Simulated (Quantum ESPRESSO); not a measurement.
**A series of single points on ZrPbO$_{3}$**

System: ZrPbO$_{3}$ (Amm2, 5 atoms in the cell).
Method: Kohn-Sham DFT of a periodic cell, LDA, GBRV 1.5 LDA, no spin polarisation (Quantum ESPRESSO 7.5).

The 7 runs differ only in the geometry, by an even scaling of the cell at fixed fractional positions. The structure derives from an entry of the Crystallography Open Database.

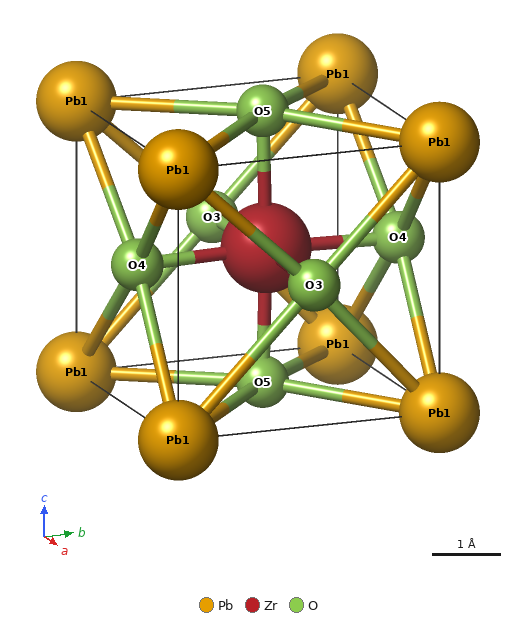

Figure 1. The structure of run 4 (ball-and-stick view of the cell of the calculation, seen slightly off an axis; atoms are numbered from 1 in the order of the input). An atom can appear more than once, as a periodic image.

## Input of run 4
```
&CONTROL
  calculation = 'scf'
  prefix = 'pwscf'
  outdir = './tmp'
  pseudo_dir = './pseudo'
  tstress = .true.
  disk_io = 'nowf'
/
&SYSTEM
  ibrav = 0
  nat = 5
  ntyp = 3
  ecutwfc = 45
  ecutrho = 360
  nbnd = 31
  occupations = 'smearing'
  smearing = 'fd'
  degauss = 0.00367493
/
&ELECTRONS
  conv_thr = 1d-09
  electron_maxstep = 120
  mixing_beta = 0.5
/
ATOMIC_SPECIES
Pb   207.2000 pb_lda_v1.uspp.F.UPF
Zr    91.2240 zr_lda_v1.uspp.F.UPF
O     15.9990 o_lda_v1.2.uspp.F.UPF
CELL_PARAMETERS angstrom
   4.1340000000    0.0000000000    0.0000000000
   0.0000000000    2.9450000000    2.9485000000
   0.0000000000   -2.9450000000    2.9485000000
ATOMIC_POSITIONS crystal
Pb     0.0000000000    0.0000000000    0.0000000000
Zr     0.5000000000    0.5310000000    0.5310000000
O      0.0000000000    0.5200000000    0.5200000000
O      0.5000000000    0.0380000000    0.5180000000
O      0.5000000000    0.5180000000    0.0380000000
K_POINTS automatic
7 7 7 0 0 0
```

Command:
```bash
OMP_NUM_THREADS=1 mpirun -n 2 pw.x -nk 2 -in pw.in > pw.out
```

Run 3 differs from it as follows:
```diff
-   4.1340000000    0.0000000000    0.0000000000
-   0.0000000000    2.9450000000    2.9485000000
-   0.0000000000   -2.9450000000    2.9485000000
+   4.1062541976    0.0000000000    0.0000000000
+   0.0000000000    2.9252343038    2.9287108131
+   0.0000000000   -2.9252343038    2.9287108131
```

## Results, with one run withheld

| run | volume per atom (Å³) | free energy per atom, from the lowest run given (meV) | pressure (GPa) | gap on the mesh (eV) |
| --- | --- | --- | --- | --- |
| 1 | 13.497 | 6.58 | 5.60 | 2.74 |
| 2 | 13.784 | 0.00 | 1.48 | 2.71 |
| 3 | 14.072 | ? | ? | ? |
| 4 | 14.359 | 7.12 | −5.51 | 2.56 |
| 5 | 14.646 | 19.41 | −8.46 | 2.49 |
| 6 | 14.933 | 36.72 | −11.11 | 2.43 |
| 7 | 15.220 | 58.53 | −13.47 | 2.37 |

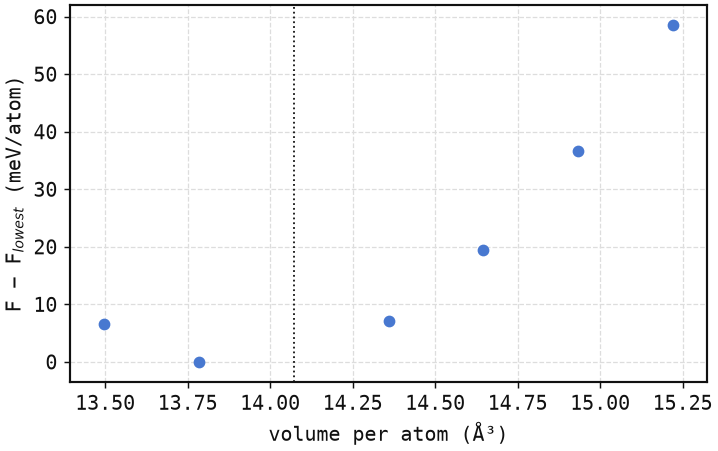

Figure 2. Free energy per atom of the runs given; the dotted line marks run 3.

Estimate the energy of run 3 from the others.

A cubic polynomial in V^(−2/3) (the Birch–Murnaghan form), fitted to the 6 runs given, misses them by under 0.01 meV per atom. With x = V^(−2/3) − 0.16907 Å⁻², it reads F = 7.9982 − 4488 x + 5.8109e+05 x² + 6.1054e+05 x³ (meV per atom). At run 3 it gives 0.43 meV per atom, and the run itself gives 0.42. The slope of the fit gives a pressure −dF/dV of −2.05 GPa there, and the run prints −2.21 GPa. The two needn't agree exactly: the fit is approximate, and the printed stress is taken on a finite basis. The fit has its minimum at 13.908 Å³ per atom, where V d²F/dV² gives 180 GPa. Cell shape and fractional positions are held, so this is the stiffness under even scaling; the relaxed bulk modulus wasn't computed. The gap on the mesh goes, without turning, from 2.74 eV in run 1 to 2.37 eV in run 7; run 3 has 2.63 eV. These are gaps of this functional on this mesh, which can miss the band edges; they aren't the measured gap.

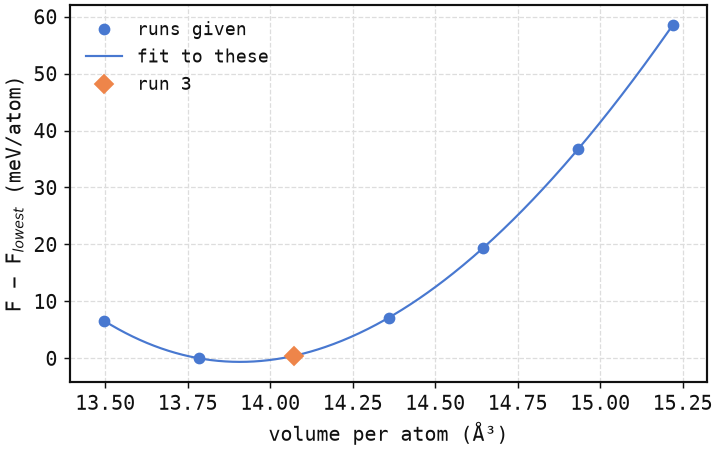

Figure 3. The fit and the withheld run.

## Some lines of the output (run 3)
```
[...]
     total energy              =    -359.96850829 Ry
     total energy              =    -360.43223207 Ry
     total energy              =    -360.65406528 Ry
     total energy              =    -360.65610669 Ry
     total energy              =    -360.65622404 Ry
     total energy              =    -360.65632342 Ry
     total energy              =    -360.65634604 Ry
     total energy              =    -360.65634773 Ry
     total energy              =    -360.65634783 Ry
     the Fermi energy is    11.1794 ev
!    total energy              =    -360.65634783 Ry
     The total energy is F=E-TS. E is the sum of the following terms:
     Computing stress (Cartesian axis) and pressure
          total   stress  (Ry/bohr**3)                   (kbar)     P=      -22.07
```

Notes on the run: negative rho. Spin–orbit coupling is left out, which matters for Pb.

Cost: 7 timed runs behind this (LDA single point; inputs of 5 atoms) needed 64 to 72 s of wall time each (median 70 s), on 2 MPI ranks of Intel Xeon Platinum 8488C (Sapphire Rapids). The hosts were shared with other jobs, which can slow a run.
